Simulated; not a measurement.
# A series of single points on GaSb

System: GaSb (F222, 2 atoms in the cell).
Method: DFT PBE, scalar-relativistic, plane waves, PAW, no spin polarisation.

The 6 runs differ only in the geometry, by a strain of the cell at fixed fractional positions. Against run 3, the strain is εxx = −0.55 η, εyy = η and εzz = −0.41 η. The structure derives from an entry of the Crystallography Open Database.

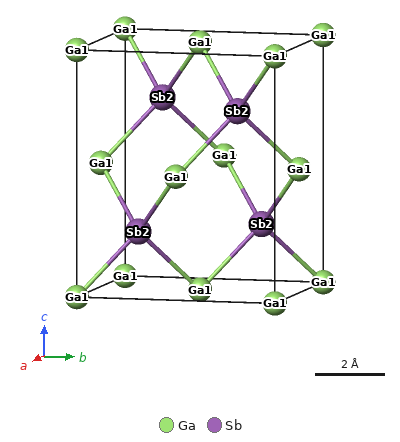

Figure 1. The structure of run 3 (ball-and-stick view of the cell 4 times as large as that of the calculation, set on its symmetry axes, seen slightly off an axis; atoms are numbered from 1 in the order of the input).

## Input of run 3
```yaml
crystal:
  lattice:
    - [0.0, 2.9928966414, 3.6299707163]
    - [2.6978945278, 0.0, 3.6299707163]
    - [2.6978945278, 2.9928966414, 0.0]
  atoms:
    - { symbol: Ga, position: [0.0, 0.0, 0.0] }
    - { symbol: Sb, position: [0.75, 0.75, 0.75] }
basis:
  ecutwfc: 420
kpoints:
  mp_grid: { grid: [12, 12, 12] }
hamiltonian:
  xc: pbe
scf:
  occupations: { method: gaussian, width: 0.15 }
output:
  forces: true
  stress: true
  eigenvalues: true
```

Command:
```bash
dft run input.yaml --threads 1 --pin off --max-ram 2048MiB --backend cpu --events-out ev --progress --plain --runs-dir out
```

Lattice vectors (Å) and fractional positions of run 3:
```
   0.000000    2.992897    3.629971
   2.697895    0.000000    3.629971
   2.697895    2.992897    0.000000
Ga  0.000000  0.000000  0.000000
Sb  0.750000  0.750000  0.750000
```

Run 2 differs from it as follows:
```diff
-    - [0.0, 2.9928966414, 3.6299707163]
-    - [2.6978945278, 0.0, 3.6299707163]
-    - [2.6978945278, 2.9928966414, 0.0]
+    - [0.0, 2.8791833464, 3.6868273638]
+    - [2.7547511753, 0.0, 3.6868273638]
+    - [2.7547511753, 2.8791833464, 0.0]
```

## Results, with one run withheld

```tsv
run	strain parameter η (%)	free energy per atom, from the lowest run given (meV)	pressure (GPa)
1	−7.6093	118.56	1.43
2	−3.7994	?	?
3	0.0000	42.82	0.81
4	3.8098	15.09	0.51
5	7.6196	0.00	0.26
6	15.2289	14.87	0.01
```

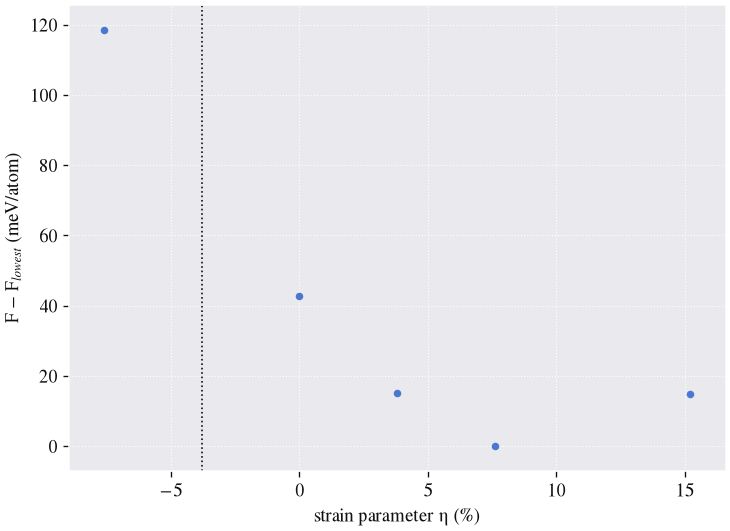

Figure 2. Free energy per atom of the runs given; the dotted line marks run 2.

What should run 2 give?

A cubic polynomial in the coordinate, fitted to the 5 runs given, misses them by at most 0.39 meV per atom. With x = η − 3.8098, it reads F = 15.483 − 5.7549 x + 0.39308 x² + 0.0093157 x³ (meV per atom). At run 2 it gives 77.93 meV per atom, and the run itself gives 79.14. The fit has its minimum at η = 9.8382 %.

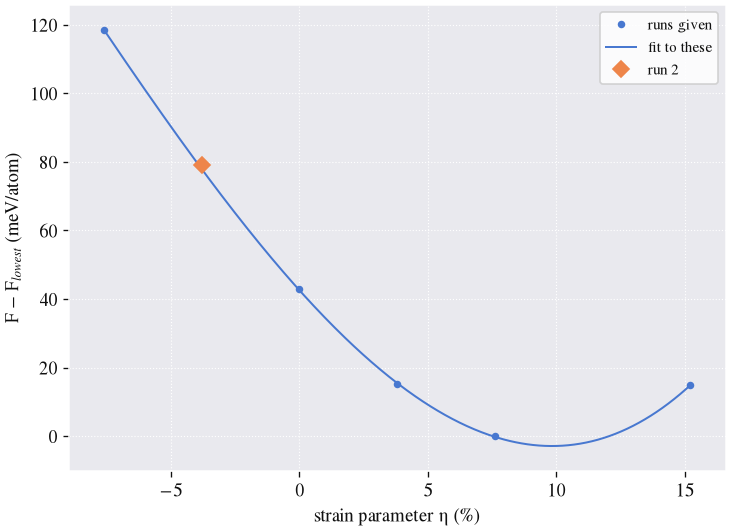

Figure 3. The fit and the withheld run.

## Output, shortened to warnings, some set-up lines, iterations and results (run 2)
```
Basis set: ecut = 420 eV, 1153 PW (Γ), exchange–correlation on 64×64×54 points (8 copies of the dense FFT grid, shifted against one another)
Symmetry: 4 space group operations
k-points: 280 of 1728 (time reversal used)
Initial density: superposition of atomic densities (neutral atoms: chi_scale 0, normalization atom), corrected by the library's trained network
[...]
SCF iter   1: F=—  HF=-10267.397649 eV  |F-HF|=—  |Δ(HF+E_count)|=         —  Δρ=1.04e-3  dr2=4.92e-4  ethr=1.77e-3  ⟨swp⟩=5.4  Hψ=24931  notcnv=0
SCF iter   2: F=—  HF=-10267.396778 eV  |F-HF|=—  |Δ(HF+E_count)|=   8.72e-4  Δρ=7.01e-4  dr2=2.13e-4  ethr=1.76e-6  ⟨swp⟩=2.0  Hψ=11199  notcnv=0
SCF iter   3: F=—  HF=-10267.396895 eV  |F-HF|=—  |Δ(HF+E_count)|=   1.18e-4  Δρ=3.85e-4  dr2=8.52e-5  ethr=7.60e-7  ⟨swp⟩=2.0  Hψ=7111  notcnv=0
SCF iter   4: F=—  HF=-10267.396978 eV  |F-HF|=—  |Δ(HF+E_count)|=   8.21e-5  Δρ=1.35e-4  dr2=1.16e-5  ethr=3.04e-7  ⟨swp⟩=3.0  Hψ=9081  notcnv=0
SCF iter   5: F=—  HF=-10267.396982 eV  |F-HF|=—  |Δ(HF+E_count)|=   4.18e-6  Δρ=1.03e-4  dr2=4.20e-6  ethr=4.13e-8  ⟨swp⟩=2.0  Hψ=7565  notcnv=0
SCF iter   6: F=—  HF=-10267.396982 eV  |F-HF|=—  |Δ(HF+E_count)|=   1.08e-7  Δρ=2.79e-5  dr2=4.63e-7  ethr=1.50e-8  ⟨swp⟩=2.1  Hψ=8250  notcnv=0
SCF iter   7: F=-10267.396982 eV  HF=-10267.396982 eV  |F-HF|=2.34e-8  |Δ(HF+E_count)|=   9.30e-8  Δρ=4.94e-6  dr2=2.24e-8  ethr=3.57e-10  ⟨swp⟩=3.4  Hψ=21876  notcnv=0
SCF 1 converged in 7 iterations: F = -10267.396982 eV  dr2 = 2.24e-8
SCF converged after 7 iterations
Free energy (F): -10267.396982 eV
Harris-Foulkes:  -10267.396982 eV  (|F-HF|=2.34e-8)
Internal energy: -10267.388975 eV  (E = F + TS)
E sigma→0 (E₀):  -10267.392978 eV
Entropy (-TS):   -0.008007 eV (-4.003 meV/atom)
Fermi energy:    7.726577 eV
--- Per-component energies (eV) ---
  E_band       = -266.243473
  E_kinetic    = 322.073589
  E_local      = -3889.397972  (includes V_loc(G=0)·N_el)
  E_nonlocal   = 786.155692
  E_hartree    = 1786.464528
  E_xc         = -207.012865
  E_vxc        = -153.444515  (∫ρ·V_xc dr)
  E_paw        = -6563.438973  (= ΣΔE_a)
  E_vpaw       = -904.555028  (= ΣTr[D̂ρ^β])
  E_aug_tail   = -0.000116  (compensation charges beyond the density's cutoff)
  E_ewald      = -2502.232856
  E_smearing   = -0.008007  (= −TS)
  E_closure    = -0.000000  (closes the sum)
  Σ components = -10267.396982   (vs F -10267.396982, Δ=0.00e0)
--- Forces (eV/Å), atoms counted from 1 ---
  atom   1  Ga     0.00000000     0.00000000     0.00000000
  atom   2  Sb     0.00000000     0.00000000     0.00000000
  max |Σ_I F_I| component: 0.00e0 eV/Å
--- Stress (GPa, compression-positive) ---
        5.178030       0.000000       0.000000
        0.000000       5.340633       0.000000
        0.000000       0.000000      -7.024197
  P = ⅓ Tr σ = 1.1648 GPa (11.648 kbar)
```

Run times: 6 timed runs behind this (PBE single point; inputs of 2 atoms) took 12 to 14 s of wall time each (median 13 s), on one thread of Intel Xeon 6975P-C (Granite Rapids). The hosts were shared with other jobs. The program was a development build.
